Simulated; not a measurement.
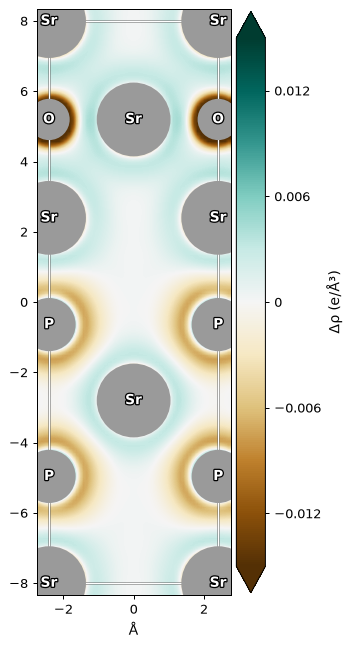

Sr4P2O: difference of two self-consistent densities at the same geometry, ρ(LDA) − ρ(PBE), on the (010) plane of the conventional cell. Grey discs cover the cores, where the PAW densities can't be compared. Cores are masked to 1.0 Å (Sr), 0.8 Å (P) and 0.6 Å (O).

Space group I4/mmm. The cell comes from a database of computed structures, not from a measurement.

Both runs: unnamed code, scalar-relativistic, plane waves and PAW, same cutoff, k-points and PAW files (made with PBE).

**What differs between the two levels of theory?**

Against PBE, and outside the masked cores, the largest gain, 0.004 e/Å³, lies 1.1 Å from an oxygen nucleus and 1.3 Å from a strontium one, and the largest loss lies at the edge of the masked core of O.
- Bader charges are Sr +1.38, P −2.01 and O −1.49 e with PBE and Sr +1.33, P −1.93 and O −1.47 e with LDA.
- At this volume the pressure is 0 GPa with PBE and −3 GPa with LDA.
- The gap on the mesh is 1.22 eV with PBE and 1.10 eV with LDA.

Run times: 55 s (LDA) and 58 s (base cell), on 2 threads of AMD EPYC (Zen 3), with other jobs on the host.
